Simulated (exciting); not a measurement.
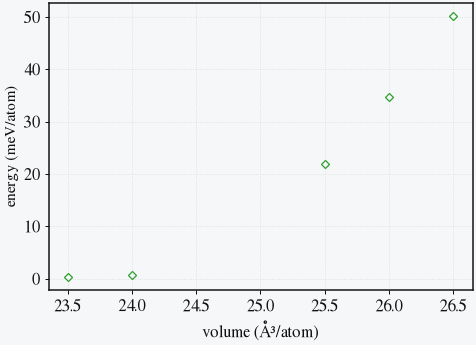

The picture above shows the energy against volume for Sc, space group P6_3/mmc (No. 194).

Cell as given: a = 3.309 Å, b = 3.309 Å, c = 5.273 Å, α = 90.00°, β = 90.00°, γ = 120.00°; 2 atoms.

Calculation (exciting sodium): all-electron LAPW DFT, no spin polarisation; energies at scaled volumes of the given cell, shape and fractions fixed, counted from the fit's minimum, third-order Birch-Murnaghan fit. Level: PBEsol.

- k mesh: 9×9×5
- occupations: Fermi–Dirac
- smearing width: 0.05 eV
- potentials: all electron LAPW+lo, shipped species files
- program settings: rgkmax 9

The points at volume 24.50 Å³/atom and 25.00 Å³/atom are left out of the plot. What values does the calculation give there?

| volume (Å³/atom) | energy (meV/atom) |
| --- | --- |
| 24.50 | 4.54 |
| 25.00 | 11.69 |

Limits of the calculation: the atomic fractions, and in a volume scan the shape, are frozen while scaling, which makes layered, chain and framework solids too stiff.

Time and hardware: 7 of the runs behind this (PBEsol equation of state; inputs of 2 atoms) took 2.6 to 3.6 min of wall time each (median 2.7 min), on one thread of Intel Xeon Platinum 8488C (Sapphire Rapids). Launch command: `OMP_NUM_THREADS=1 exciting_smp`. The hosts were shared with other jobs.
